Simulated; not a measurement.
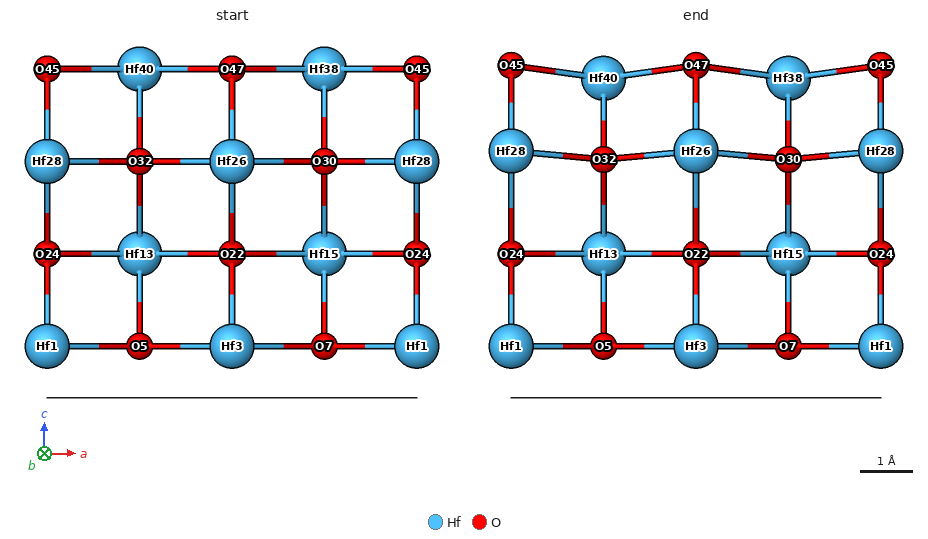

The structure of a slab of composition HfO$_{2}$ (cut from the Fm-3m phase) before (left) and after (right) a constrained relaxation, at one scale.

The picture is a ball-and-stick view of the cell of the calculation, outlined in the plane, without the vacuum (origin shifted), seen along the b axis.

Case: clean slab, lower planes held. The slab is the (1 1 0) face of HfO2. 24 atoms are held fixed.

Level of theory: DFT PBE+D3(BJ), scalar-relativistic, plane waves, PAW.

Input
```yaml
crystal:
  lattice:
    - [7.174141898, 0.0, 0.0]
    - [0.0, 10.1457687705, 0.0]
    - [0.0, 0.0, 21.3806064235]
  atoms:
    - { symbol: Hf, position: [0.25, 0.25, 0.374170865] }
    - { symbol: Hf, position: [0.25, 0.75, 0.374170865] }
    - { symbol: Hf, position: [0.75, 0.25, 0.374170865] }
    - { symbol: Hf, position: [0.75, 0.75, 0.374170865] }
    - { symbol: O, position: [0.5, 0.375, 0.374170865] }
    - { symbol: O, position: [0.5, 0.875, 0.374170865] }
    - { symbol: O, position: [0.0, 0.375, 0.374170865] }
    - { symbol: O, position: [0.0, 0.875, 0.374170865] }
    - { symbol: O, position: [0.5, 0.625, 0.374170865] }
    - { symbol: O, position: [0.5, 0.125, 0.374170865] }
    - { symbol: O, position: [0.0, 0.625, 0.374170865] }
    - { symbol: O, position: [0.0, 0.125, 0.374170865] }
    - { symbol: Hf, position: [0.5, 0.5, 0.458056955] }
    - { symbol: Hf, position: [0.5, 0.0, 0.458056955] }
    - { symbol: Hf, position: [0.0, 0.5, 0.458056955] }
    - { symbol: Hf, position: [0.0, 0.0, 0.458056955] }
    - { symbol: O, position: [0.75, 0.625, 0.458056955] }
    - { symbol: O, position: [0.75, 0.125, 0.458056955] }
    - { symbol: O, position: [0.25, 0.625, 0.458056955] }
    - { symbol: O, position: [0.25, 0.125, 0.458056955] }
    - { symbol: O, position: [0.75, 0.875, 0.458056955] }
    - { symbol: O, position: [0.75, 0.375, 0.458056955] }
    - { symbol: O, position: [0.25, 0.875, 0.458056955] }
    - { symbol: O, position: [0.25, 0.375, 0.458056955] }
    - { symbol: Hf, position: [0.75, 0.75, 0.541943045] }
    - { symbol: Hf, position: [0.75, 0.25, 0.541943045] }
    - { symbol: Hf, position: [0.25, 0.75, 0.541943045] }
    - { symbol: Hf, position: [0.25, 0.25, 0.541943045] }
    - { symbol: O, position: [0.0, 0.875, 0.541943045] }
    - { symbol: O, position: [0.0, 0.375, 0.541943045] }
    - { symbol: O, position: [0.5, 0.875, 0.541943045] }
    - { symbol: O, position: [0.5, 0.375, 0.541943045] }
    - { symbol: O, position: [0.0, 0.125, 0.541943045] }
    - { symbol: O, position: [0.0, 0.625, 0.541943045] }
    - { symbol: O, position: [0.5, 0.125, 0.541943045] }
    - { symbol: O, position: [0.5, 0.625, 0.541943045] }
    - { symbol: Hf, position: [0.0, 0.0, 0.625829135] }
    - { symbol: Hf, position: [0.0, 0.5, 0.625829135] }
    - { symbol: Hf, position: [0.5, 0.0, 0.625829135] }
    - { symbol: Hf, position: [0.5, 0.5, 0.625829135] }
    - { symbol: O, position: [0.25, 0.125, 0.625829135] }
    - { symbol: O, position: [0.25, 0.625, 0.625829135] }
    - { symbol: O, position: [0.75, 0.125, 0.625829135] }
    - { symbol: O, position: [0.75, 0.625, 0.625829135] }
    - { symbol: O, position: [0.25, 0.375, 0.625829135] }
    - { symbol: O, position: [0.25, 0.875, 0.625829135] }
    - { symbol: O, position: [0.75, 0.375, 0.625829135] }
    - { symbol: O, position: [0.75, 0.875, 0.625829135] }
basis:
  ecutwfc: 420
kpoints:
  mp_grid: { grid: [2, 2, 1] }
hamiltonian:
  xc: pbe
  dispersion: d3bj
scf:
  occupations: { method: gaussian, width: 0.05 }
output:
  forces: true
  eigenvalues: true
  write_density: true
  write_potential: true
  elf: true
  volumetric_format: npy
relax:
  adjacent_minimum: "off"
  f_tol: 0.03
  max_steps: 70
  constraints:
    - { sites: [0, 1, 2, 3, 4, 5, 6, 7, 8, 9, 10, 11, 12, 13, 14, 15, 16, 17, 18, 19, 20, 21, 22, 23] }
efield:
  axis: 3
  dipole_correction: true
  ramp_width: 0.04
```

Command:
```bash
dft run input.yaml --threads 8 --pin off --max-ram 20480MiB --backend cpu --events-out ev --progress --plain --runs-dir out
```

Summarise the run.

After 4 geometry steps the energy has fallen by 2.841 eV per cell of the calculation. The largest force component left free by the constraints goes from 4.2 to 0.02 eV/Å. The largest moves, 0.20 Å, are those of Hf25, Hf26, Hf27 and Hf28. Hf27 goes along the normal (+c). Largest moves by element: Hf 0.20 Å, O 0.08 Å. The lattice vectors keep their values. Some distances before and after: Hf13–Hf40 3.587 → 3.407 Å, O17–Hf25 2.197 → 2.364 Å, O29–Hf37 2.197 → 2.030 Å, Hf25–O44 2.197 → 2.119 Å. Bond angles that change, for instance: O41–Hf39–O48 180.0° → 166.9°, O31–Hf39–O35 70.5° → 78.2°, O31–Hf39–O41 109.5° → 116.2°.

Time and hardware: a run of the PBE+D3(BJ) relaxation behind this (48 atoms in its input) took 3 min (wall time) on 8 threads of Intel Xeon Platinum 8259CL (Skylake/Cascade Lake), with a peak memory of 8.5 GiB. The host was shared with other jobs. The program was a development build.
